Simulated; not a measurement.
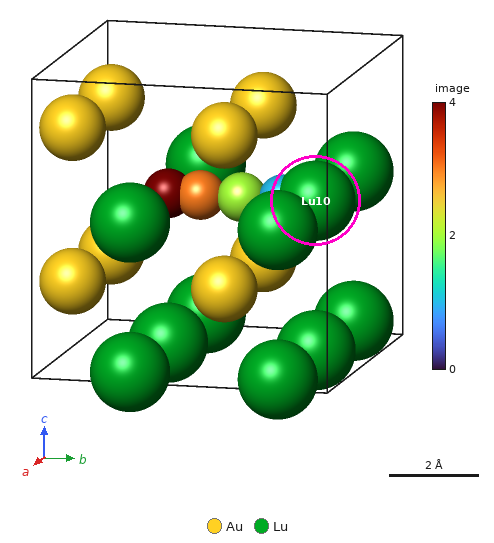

NEB run on a defect cell of composition Lu7Au8 with a Lu vacancy (15 atoms in the cell). Images are numbered from 0 (start) to 4 (end). The start is drawn whole; smaller spheres mark the moving atoms (Lu) in the later images, joined by lines and coloured by the number of the image. A spheres-only model of the simulation cell (origin moved), seen slightly off an axis. The moving atom is ringed, with any periodic copies.

These are results of an electronic-structure code, DFT, PAW plane waves, LDA, not measurements. Settings: plane-wave cutoff 420 eV; k-point mesh 2 × 2 × 2; Fermi-Dirac smearing 0.1 eV; 3 movable images; climbing image; force threshold 0.05 eV/Å; iteration limit 40.

Describe the path and its energy.

It is a vacancy jump: a nearby atom moves into the empty site and leaves its own site empty. A Lu atom travels furthest, 3.46 Å from end to end, along −b, on a straight line. At the highest image its nearest neighbour (Au) is 2.79 Å away, against 3.03 Å at the start, and the surrounding atoms stand up to 0.27 Å off the mean of their end positions. The barrier is about 0.61 eV in both directions, with image 2 at the top; the ends have the same energy. The band converged in 5 iterations. The largest component of the band force went from 1.7 to 0.027 eV/Å. The climbing image converged on the top of the path. Its curvatures weren't checked.

Limits of the set-up: the k-point mesh is coarse for a cell with partly filled bands; the periodic images lie only 6.9 Å apart, so the values are limited by the cell's size.

Cost: 9.9 min on 4 threads of Arm Neoverse N1, on a shared host, peak memory 2.3 GiB.
